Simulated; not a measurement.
```cif
data_structure
_symmetry_space_group_name_H-M 'P 1'
_symmetry_Int_Tables_number 1
_cell_length_a 3.7931
_cell_length_b 3.7931
_cell_length_c 3.7931
_cell_angle_alpha 90.000
_cell_angle_beta 90.000
_cell_angle_gamma 90.000
_cell_volume 54.57
loop_
_atom_site_label
_atom_site_type_symbol
_atom_site_fract_x
_atom_site_fract_y
_atom_site_fract_z
_atom_site_occupancy
Mn1 Mn 0.00000 0.00000 0.00000 1
Pt1 Pt 0.00000 0.50000 0.50000 1
Pt2 Pt 0.50000 0.00000 0.50000 1
Pt3 Pt 0.50000 0.50000 0.00000 1
```

Space group Pm-3m; computed pressure about 18 GPa in this cell; spin-polarised.

Theory: DFT, PBEsol, PAW with the program's default frozen-core files, scalar-relativistic.

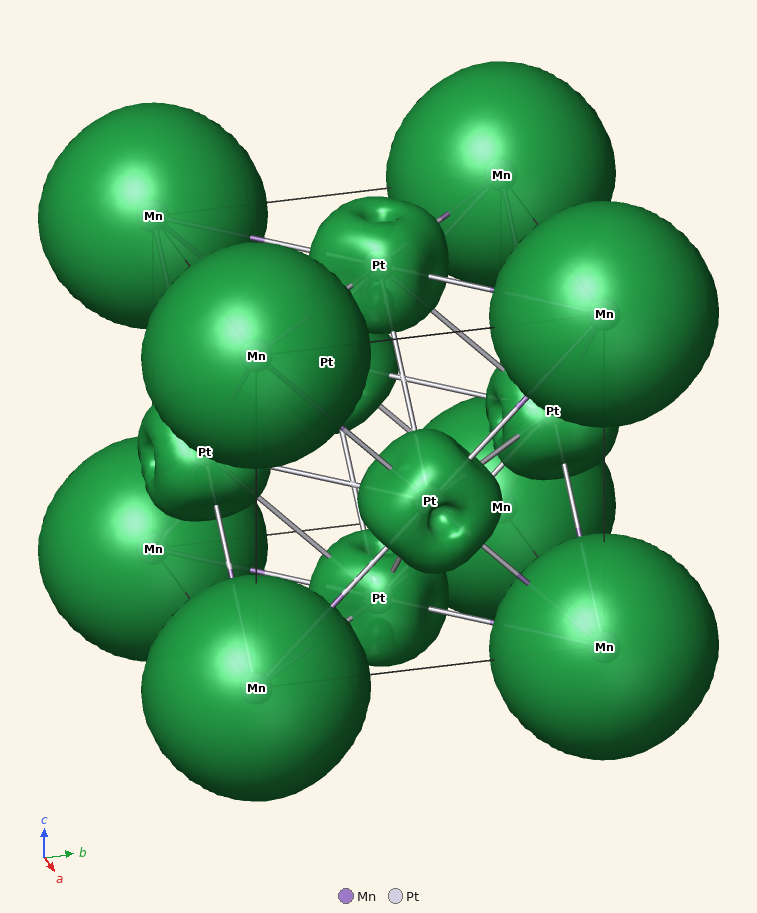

MnPt3. Isosurfaces of the magnetisation density (up minus down) at +0.05 (green) and −0.05 e/Å³ (red), seen at an oblique angle. Sticks mark near contacts.

Which atoms carry the moments, and with what signs?

The largest spin moments sit on Mn: +3.6 μB in one cell of 4 atoms, with smaller moments on other sites: Pt (up to +0.17 μB): parallel main moments, as the calculation's own cell holds one site of this kind. The cell of the calculation (4 atoms) carries 4.1 μB of net spin moment. Only one sign reaches the isovalue.

Timing: the run behind this (4 atoms in its input) took 11 s of wall time on 2 threads of Intel Xeon Platinum 8259CL (Skylake/Cascade Lake), with a peak memory of 0.49 GiB. Command: `dft run input.yaml --threads 2 --pin off --max-ram 6144MiB --backend cpu --events-out ev --progress --plain --runs-dir out`. The host was shared, and the program was a development build.
